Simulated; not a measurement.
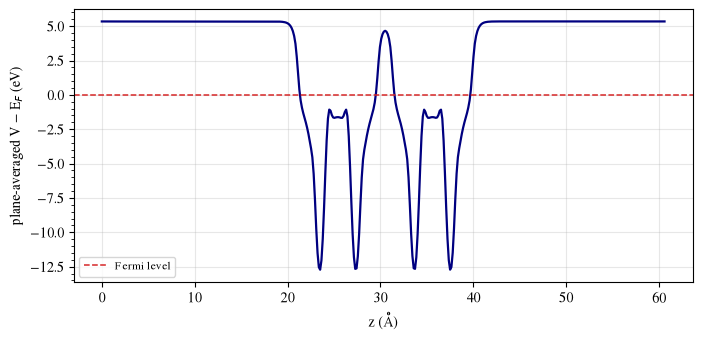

Bi2Se3 (slab). Plane average of the electrostatic potential (local pseudopotential plus Hartree) felt by an electron across the slab.

Method: DFT PBE+D3(BJ), scalar-relativistic, plane waves, PAW.

Question: How far above the Fermi level of the calculation is the vacuum level?

Answer: 5.3 eV. The slab has a gap, so where the Fermi level lies in it, or at its edge, is a convention, and this isn't a work function in the metallic sense.

Question: What are the slab's thickness and the vacuum gap?

Answer: The outermost nuclei are 17.2 Å apart, in 10 atomic planes; the rest of the cell's height, 43.5 Å, is vacuum.

Timing: the PBE+D3(BJ) relaxation behind this needed 16 min (wall time) on 4 threads of Intel Xeon at 2.5 GHz (Skylake/Cascade Lake). Shared host; development build.
